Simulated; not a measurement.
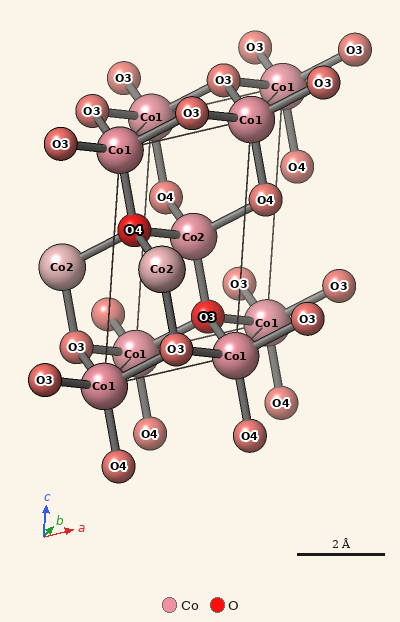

The input geometry of run 1 (ball-and-stick view of the reduced cell, seen slightly off an axis; neighbours outside the cell are drawn fainter; atoms are numbered from 1 in the order of the input). An atom can appear more than once, as a periodic image.

# CoO: one change and its effect

System: CoO (R3m, 4 atoms in the cell).
Method of run 1: DFT LDA, scalar-relativistic, plane waves, PAW, spin-polarised.

The structure derives from a Materials Project entry. Text and figures count atoms from 1; the logs count them from 0 in places.

Input, run 1:
```yaml
crystal:
  lattice:
    - [1.6022198417, 0.9250420569, 5.1329417806]
    - [-1.6022198417, 0.9250420569, 5.1329417806]
    - [0.0, -1.8500841138, 5.1329417806]
  atoms:
    - { symbol: Co, position: [0.99948773, 0.99948773, 0.99948773], spin: -2.51 }
    - { symbol: Co, position: [0.49949059, 0.49949059, 0.49949059], spin: 2.51 }
    - { symbol: O, position: [0.37549553, 0.37549553, 0.37549553], spin: -0.13 }
    - { symbol: O, position: [0.8755255, 0.8755255, 0.8755255], spin: 0.13 }
basis:
  ecutwfc: 420
kpoints:
  mp_grid: { grid: [12, 12, 12] }
hamiltonian:
  xc: lda
scf:
  occupations: { method: gaussian, width: 0.02 }
output:
  forces: true
  stress: true
  eigenvalues: true
  populations: true
magnetization:
  spin_polarized: true
```

Command:
```bash
dft run input.yaml --threads 1 --pin off --max-ram 2560MiB --backend cpu --events-out ev --progress --plain --runs-dir out
```

Hardware: 1 thread of Intel Xeon @ 2.70GHz, 189 GiB of memory available, shared host.

Output, shortened to warnings, some set-up lines, iterations and results (run 1):
```
Basis set: ecut = 420 eV, 911 PW (Γ), FFT grids on a1−a3, a2−a3, a3
Symmetry: 6 space group operations
k-points: 189 of 1728 (time reversal used)
Initial density: superposition of atomic densities (chi_scale 0.1, normalization cell, long waves kept (reshape's long-wave potential 0.00 eV rms))
[...]
SCF iter   1: F=—  HF=-11230.500456 eV  |F-HF|=—  |Δ(HF+E_count)|=         —  Δρ=1.21e-1 (↑1.21e-1 ↓1.21e-1)  dr2=1.52e1  dr2_m=1.79e0  M=0.000 μB ∫|m|=3.484 μB  β_m=0.30  …
SCF iter   2: F=—  HF=-11230.871347 eV  |F-HF|=—  |Δ(HF+E_count)|=   3.71e-1  Δρ=5.59e-2 (↑5.59e-2 ↓5.59e-2)  dr2=2.98e0  dr2_m=6.10e-1  M=0.001 μB ∫|m|=3.703 μB  β_m=0.40  …
SCF iter   3: F=—  HF=-11232.145480 eV  |F-HF|=—  |Δ(HF+E_count)|=    1.27e0  Δρ=1.91e-2 (↑1.91e-2 ↓1.91e-2)  dr2=4.27e-1  dr2_m=2.37e-2  M=0.001 μB ∫|m|=4.069 μB  β_m=0.51  …
SCF iter   4: F=—  HF=-11232.946759 eV  |F-HF|=—  |Δ(HF+E_count)|=   8.01e-1  Δρ=1.87e-2 (↑1.87e-2 ↓1.87e-2)  dr2=2.17e-1  dr2_m=6.54e-2  M=0.001 μB ∫|m|=4.333 μB  β_m=0.75  …
SCF iter   5: F=—  HF=-11233.198343 eV  |F-HF|=—  |Δ(HF+E_count)|=   2.52e-1  Δρ=1.19e-2 (↑1.19e-2 ↓1.17e-2)  dr2=1.19e-1  dr2_m=2.43e-2  M=-0.000 μB ∫|m|=4.490 μB  β_m=0.77  …
[... 6 lines ...]
SCF iter  12: F=—  HF=-11233.260471 eV  |F-HF|=—  |Δ(HF+E_count)|=   2.30e-6  Δρ=3.73e-5 (↑3.73e-5 ↓2.71e-5)  dr2=8.61e-7  dr2_m=1.77e-7  M=0.000 μB ∫|m|=4.545 μB  β_m=0.93  …
SCF iter  13: F=—  HF=-11233.260471 eV  |F-HF|=—  |Δ(HF+E_count)|=   2.35e-8  Δρ=1.93e-5 (↑1.73e-5 ↓1.93e-5)  dr2=4.32e-7  dr2_m=2.02e-8  M=0.000 μB ∫|m|=4.545 μB  β_m=0.96  …
SCF iter  14: F=—  HF=-11233.260471 eV  |F-HF|=—  |Δ(HF+E_count)|=   3.50e-8  Δρ=3.18e-6 (↑2.33e-6 ↓3.18e-6)  dr2=7.76e-9  dr2_m=8.93e-10  M=0.000 μB ∫|m|=4.545 μB  β_m=0.98  …
SCF iter  15: F=-11233.260471 eV  HF=-11233.260471 eV  |F-HF|=1.19e-8  |Δ(HF+E_count)|=  6.31e-10  Δρ=3.93e-6 (↑3.93e-6 ↓2.57e-6)  dr2=1.35e-8  dr2_m=1.24e-9  M=0.000 μB …
SCF 1 converged in 15 iterations: F = -11233.260471 eV  dr2 = 1.35e-8
SCF converged after 15 iterations
Magnetization: 0.0003 μB (23.0002 up, 22.9998 down)
Absolute magnetization: 4.5446 μB (∫|ρ↑−ρ↓|, with the PAW one-centre terms)
Spin contamination: 2.1791 ħ² per cell (⟨S²⟩ above its minimum at these occupations)
Per-site moments (μB) at R_I (Å): [(-1.9069830101459329, 0.7874100006093925), (1.90757126877862, 0.7876185372767301), (-0.14961255108354082, 0.7876185372767301), (0.14958015772506023, 0.7874100006093925)]
Free energy (F): -11233.260471 eV
Harris-Foulkes:  -11233.260471 eV  (|F-HF|=1.19e-8)
Internal energy: -11233.259774 eV  (E = F + TS)
E sigma→0 (E₀):  -11233.260123 eV
Entropy (-TS):   -0.000698 eV (-0.174 meV/atom)
Fermi energy:    10.862766 eV
--- Per-component energies (eV) ---
  E_band       = -746.912327
  E_kinetic    = 1235.197281
  E_local      = -7748.909642  (includes V_loc(G=0)·N_el)
  E_nonlocal   = 1035.081481
  E_hartree    = 3185.185291
  E_xc         = -451.235101
  E_vxc        = -583.927131  (∫ρ·V_xc dr)
  E_paw        = -3202.204789  (= ΣΔE_a)
  E_vpaw       = -1054.731988  (= ΣTr[D̂ρ^β])
  E_aug_tail   = 0.005190  (compensation charges beyond the density's cutoff)
  E_ewald      = -5287.409829
  E_core_change = 1.030344  (= ΣΔE_core)
  E_smearing   = -0.000698  (= −TS)
  E_closure    = -0.000000  (closes the sum)
  Σ components = -11233.260471   (vs F -11233.260471, Δ=0.00e0)
--- Forces (eV/Å), atoms counted from 1 ---
  atom   1  Co     0.00000000    -0.00000000    -0.05535428
  atom   2  Co    -0.00000000    -0.00000000    -0.05821327
  atom   3  O      0.00000000     0.00000000     0.05959630
  atom   4  O      0.00000000     0.00000000     0.05396859
  max |Σ_I F_I| component: 2.66e-6 eV/Å
--- Stress (GPa, compression-positive) ---
      -17.923367       0.000000       0.000000
       -0.000000     -17.923367      -0.000000
        0.000000      -0.000000     -18.732917
  P = ⅓ Tr σ = -18.1932 GPa (-181.932 kbar)
--- Löwdin populations: 4 sites ---
  site symbol       q [e]    m [muB]
     0     Co     16.0133    -2.0301
     1     Co     16.0134     2.0306
     2      O      6.8231    -0.2086
     3      O      6.8231     0.2086
  spilling = 0.007111 (of n_electrons = 46.000000)
```

For run 2 the input was changed thus:
```diff
-  xc: lda
+  xc: pbe
```

How does run 2 compare with run 1?

The total energies belong to different methods, so their difference says nothing on which is more stable or more accurate. A gap of 0.06 eV opens on the mesh, where run 1 has none. The pressure goes from −18.19 to −0.89 GPa. The largest force goes from 0.060 to 0.140 eV/Å. The functional changes from LDA to PBE. Along LDA, PBEsol, PBE and RPBE the binding weakens and the preferred volume grows, so the same cell is under more pressure with the later ones. The SCF takes 13 iterations against 15.

Output, shortened to warnings, some set-up lines, iterations and results (run 2):
```
Basis set: ecut = 420 eV, 911 PW (Γ), FFT grids on a1−a3, a2−a3, a3, exchange–correlation on 48×48×80 points (8 copies of the dense FFT grid, shifted against one another)
Symmetry: 6 space group operations
k-points: 189 of 1728 (time reversal used)
Initial density: superposition of atomic densities (chi_scale 0.1, normalization cell, long waves kept (reshape's long-wave potential 0.00 eV rms))
[...]
SCF iter   1: F=—  HF=-11381.684636 eV  |F-HF|=—  |Δ(HF+E_count)|=         —  Δρ=1.17e-1 (↑1.16e-1 ↓1.17e-1)  dr2=1.53e1  dr2_m=1.14e0  M=-0.000 μB ∫|m|=3.771 μB  β_m=0.30  …
SCF iter   2: F=—  HF=-11382.124563 eV  |F-HF|=—  |Δ(HF+E_count)|=   4.40e-1  Δρ=4.86e-2 (↑4.86e-2 ↓4.86e-2)  dr2=2.82e0  dr2_m=3.01e-1  M=0.000 μB ∫|m|=4.073 μB  β_m=0.39  …
SCF iter   3: F=—  HF=-11383.592932 eV  |F-HF|=—  |Δ(HF+E_count)|=    1.47e0  Δρ=2.29e-2 (↑2.29e-2 ↓2.29e-2)  dr2=4.65e-1  dr2_m=5.93e-2  M=0.000 μB ∫|m|=4.463 μB  β_m=0.58  …
SCF iter   4: F=—  HF=-11384.635610 eV  |F-HF|=—  |Δ(HF+E_count)|=    1.04e0  Δρ=2.20e-2 (↑2.20e-2 ↓2.20e-2)  dr2=2.70e-1  dr2_m=1.07e-1  M=0.000 μB ∫|m|=4.755 μB  β_m=0.79  …
SCF iter   5: F=—  HF=-11385.033483 eV  |F-HF|=—  |Δ(HF+E_count)|=   3.98e-1  Δρ=6.15e-3 (↑6.13e-3 ↓6.15e-3)  dr2=4.69e-2  dr2_m=6.28e-3  M=0.000 μB ∫|m|=4.928 μB  β_m=0.83  …
SCF iter   6: F=—  HF=-11385.048479 eV  |F-HF|=—  |Δ(HF+E_count)|=   1.50e-2  Δρ=2.90e-3 (↑2.86e-3 ↓2.90e-3)  dr2=8.07e-3  dr2_m=8.06e-4  M=0.000 μB ∫|m|=4.954 μB  β_m=0.91  …
SCF iter   7: F=—  HF=-11385.051425 eV  |F-HF|=—  |Δ(HF+E_count)|=   2.95e-3  Δρ=1.11e-3 (↑1.11e-3 ↓9.05e-4)  dr2=5.77e-4  dr2_m=2.69e-4  M=-0.000 μB ∫|m|=4.947 μB  β_m=0.96  …
SCF iter   8: F=—  HF=-11385.051926 eV  |F-HF|=—  |Δ(HF+E_count)|=   5.01e-4  Δρ=6.12e-4 (↑4.04e-4 ↓6.12e-4)  dr2=2.21e-4  dr2_m=1.04e-5  M=0.000 μB ∫|m|=4.945 μB  β_m=0.98  …
SCF iter   9: F=—  HF=-11385.051987 eV  |F-HF|=—  |Δ(HF+E_count)|=   6.11e-5  Δρ=6.18e-4 (↑5.53e-4 ↓6.18e-4)  dr2=3.32e-4  dr2_m=2.88e-6  M=-0.000 μB ∫|m|=4.944 μB  β_m=0.71  …
SCF iter  10: F=—  HF=-11385.051923 eV  |F-HF|=—  |Δ(HF+E_count)|=   6.40e-5  Δρ=1.92e-4 (↑1.85e-4 ↓1.92e-4)  dr2=2.52e-5  dr2_m=3.30e-6  M=0.000 μB ∫|m|=4.944 μB  β_m=0.61  …
SCF iter  11: F=—  HF=-11385.051801 eV  |F-HF|=—  |Δ(HF+E_count)|=   1.23e-4  Δρ=3.63e-5 (↑3.29e-5 ↓3.63e-5)  dr2=9.38e-7  dr2_m=9.86e-8  M=0.000 μB ∫|m|=4.944 μB  β_m=0.81  …
SCF iter  12: F=—  HF=-11385.051802 eV  |F-HF|=—  |Δ(HF+E_count)|=   1.53e-6  Δρ=1.35e-5 (↑1.19e-5 ↓1.35e-5)  dr2=1.88e-7  dr2_m=1.19e-8  M=0.000 μB ∫|m|=4.944 μB  β_m=0.90  …
SCF iter  13: F=-11385.051802 eV  HF=-11385.051802 eV  |F-HF|=1.93e-8  |Δ(HF+E_count)|=   1.19e-7  Δρ=7.24e-6 (↑7.24e-6 ↓3.99e-6)  dr2=3.34e-8  dr2_m=2.20e-9  M=0.000 μB …
SCF 1 converged in 13 iterations: F = -11385.051802 eV  dr2 = 3.34e-8
SCF converged after 13 iterations
Magnetization: 0.0000 μB (23.0000 up, 23.0000 down)
Absolute magnetization: 4.9443 μB (∫|ρ↑−ρ↓|, with the PAW one-centre terms)
Spin contamination: 2.4906 ħ² per cell (⟨S²⟩ above its minimum at these occupations)
Per-site moments (μB) at R_I (Å): [(-2.066159494135883, 0.7874100006093925), (2.066524722530675, 0.7876185372767301), (-0.1448264416720611, 0.7876185372767301), (0.1447461197017903, 0.7874100006093925)]
Free energy (F): -11385.051802 eV
Harris-Foulkes:  -11385.051802 eV  (|F-HF|=1.93e-8)
Internal energy: -11385.051800 eV  (E = F + TS)
E sigma→0 (E₀):  -11385.051801 eV
Entropy (-TS):   -0.000002 eV (-0.001 meV/atom)
Fermi energy:    11.412386 eV
--- Per-component energies (eV) ---
  E_band       = -733.993886
  E_kinetic    = 1238.790354
  E_local      = -7747.939458  (includes V_loc(G=0)·N_el)
  E_nonlocal   = 1024.335475
  E_hartree    = 3197.635899
  E_xc         = -457.759356
  E_vxc        = -588.200521  (∫ρ·V_xc dr)
  E_paw        = -3352.710105  (= ΣΔE_a)
  E_vpaw       = -1056.266738  (= ΣTr[D̂ρ^β])
  E_aug_tail   = 0.005221  (compensation charges beyond the density's cutoff)
  E_ewald      = -5287.409829
  E_smearing   = -0.000002  (= −TS)
  E_closure    = -0.000000  (closes the sum)
  Σ components = -11385.051802   (vs F -11385.051802, Δ=0.00e0)
--- Forces (eV/Å), atoms counted from 1 ---
  atom   1  Co     0.00000000    -0.00000000    -0.13508454
  atom   2  Co    -0.00000000    -0.00000000    -0.13835354
  atom   3  O      0.00000000     0.00000000     0.14024400
  atom   4  O      0.00000000     0.00000000     0.13320555
  max |Σ_I F_I| component: 1.15e-5 eV/Å
--- Stress (GPa, compression-positive) ---
       -0.160032      -0.000000       0.000000
        0.000000      -0.160032      -0.000000
        0.000000      -0.000000      -2.353163
  P = ⅓ Tr σ = -0.8911 GPa (-8.911 kbar)
--- Löwdin populations: 4 sites ---
  site symbol       q [e]    m [muB]
     0     Co     15.9586    -2.2238
     1     Co     15.9588     2.2240
     2      O      6.8913    -0.2089
     3      O      6.8913     0.2088
  spilling = 0.006524 (of n_electrons = 46.000000)
```

The two runs side by side:

```tsv
quantity	run 1	run 2
outcome	converged	converged
free energy per atom (eV)	−2808.3151	−2846.2630
gap on the mesh (eV)	0.00	0.06
net moment of the cell (μB)	0.00	0.00
absolute moment of the cell (μB)	4.54	4.94
pressure (GPa)	−18.19	−0.89
largest force (eV/Å)	0.060	0.140
SCF iterations	15	13
irreducible k-points	189	189
plane waves at Γ	911	911
wall time (shared host)	81 s	77 s
```

For run 1: The cell is under a tension of 18.2 GPa at this level, so it is not at its volume of zero pressure. For run 2: Semilocal DFT without U tends to delocalise the d electrons of such compounds and to underestimate the gap.
